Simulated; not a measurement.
# TbC2: what the fields show

Input

```
crystal:
  lattice:
    - [-1.839, 1.839, 3.103]
    - [1.839, -1.839, 3.103]
    - [1.839, 1.839, -3.103]
  atoms:
    - { symbol: Tb, position: [0.0, 0.0, 0.0], spin: 6.0 }
    - { symbol: C, position: [0.604, 0.604, 0.0] }
    - { symbol: C, position: [0.396, 0.396, 0.0] }
hamiltonian:
  xc: pbesol
  pseudopotentials: { kind: paw }
magnetization:
  spin_polarized: true
kpoints:
  mp_grid: { grid: [10, 10, 10] }
scf:
  occupations: { method: fermi_dirac, width: 0.05 }
output:
  forces: true
  stress: true
  eigenvalues: true
  write_density: true
  write_potential: true
  elf: true
  volumetric_format: npy
```

Launched as:

```sh
dft run input.yaml --threads 2 --pin off --max-ram 5632MiB --backend cpu --events-out ev --progress --plain --runs-dir out
```

Below, planes, directions and counts refer to the conventional cell (a = 3.68 Å, b = 3.68 Å, c = 6.21 Å, α = 90.00°, β = 90.00°, γ = 90.00°).

Space group I4/mmm; computed pressure about −4 GPa in this cell; the SCF solution may not be the lowest one; no Hubbard U on the f states and no spin–orbit coupling; the program warned that an open shell was started evenly filled; spin-polarised.

All numbers below come from Kohn-Sham DFT of a periodic cell, PBEsol, built-in PAW.

The density is the valence pseudo-density of a PAW calculation; it isn't the true density close to the nuclei.

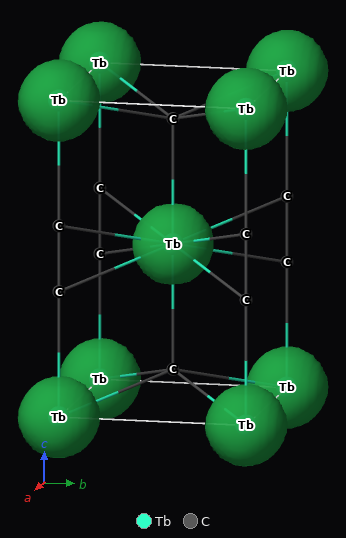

Figure 1. Isosurface of the magnetisation density (up minus down) at +0.4 e/Å³ (green), seen slightly off an axis. Sticks mark near contacts.

### Where is the spin, and how is it ordered?

The spin density sits on Tb: +5.8 μB (×2) in one cell of 6 atoms: parallel moments, as they must be, since the calculation's own cell holds one magnetic site. The cell of the calculation (3 atoms) carries 5.7 μB of net spin moment.

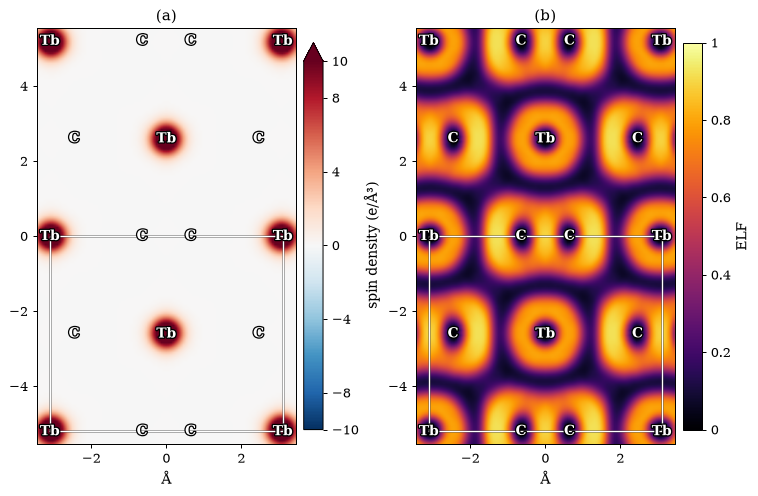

Figure 2. (a) spin density (up minus down); (b) ELF on the (110) plane of the conventional cell.

### What do the fields say about this system?

The section cuts through Tb and C sites.
C–C (1.29 Å): the ELF peaks at about 0.90 between the atoms.
Tb–C (2.46 Å): the ELF peaks at about 0.90 in the valence shell of C, 0.6 Å from its nucleus, and drops to about 0.20 between the two atoms; no shared electron pair shows on this line.
Tb–C (2.68 Å): the ELF peaks at about 0.70 in the valence shell of C, 0.7 Å from its nucleus, and drops to about 0.10 between the two atoms (no shared electron pair shows on this line).
The features right at Tb lie inside the PAW spheres, where the map follows smoothed inner orbitals and isn't to be read closely.

Cost: the PBEsol single point behind this (3 atoms in its input) took 17 s (wall time) on 2 threads of Arm Neoverse V2, with a peak memory of 0.42 GiB. The host was shared, so the time is rough. The program was a development build.
